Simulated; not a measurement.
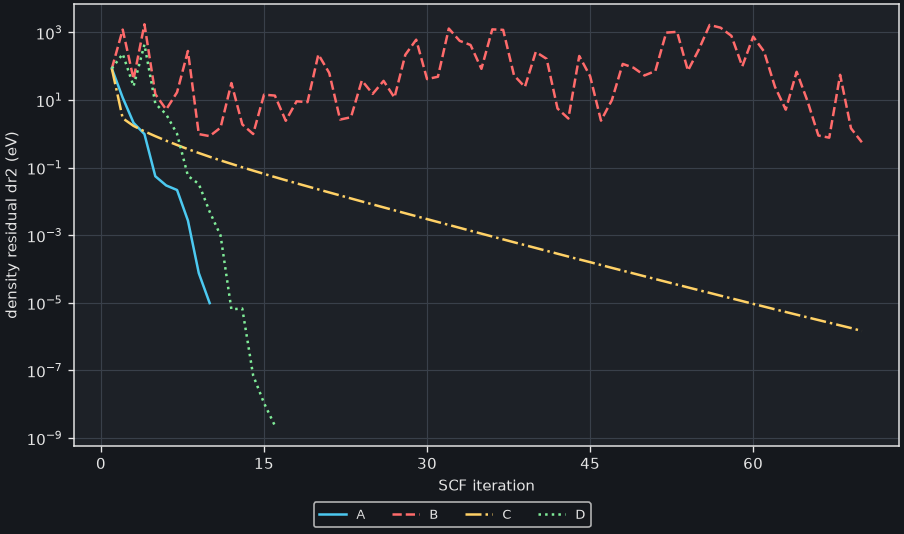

The same cell was run with different SCF settings; each curve is one run.
MnO2 (Pnma, 12 atoms in the cell); the program, DFT, PBE, PAW, plane waves, scalar-relativistic; cutoff 420 eV, 2×7×4 k-mesh, Fermi–Dirac smearing of 0.05 eV, collinear spins.

A: iteration limit 10
B: Broyden, beta 1.0, history 2, no preconditioner
C: linear mixing, beta 0.1, no preconditioner
D: Broyden, beta 0.5, history 8, no preconditioner

Question: How did each run end?

Answer: Run D converged in 16 iterations. Run A stopped unconverged after 10 (cut off while converging fast). Run B stopped unconverged after 70 (irregular wandering). Run C stopped unconverged after 70 (slow but unfinished convergence).

Cost: 4 timed runs behind this (inputs of 12 atoms; 3 unconverged or failed) lasted 15 s to 2.4 min of wall time each, on 2 threads of Arm Neoverse V2. The hosts were shared with other jobs. The program was a development build.
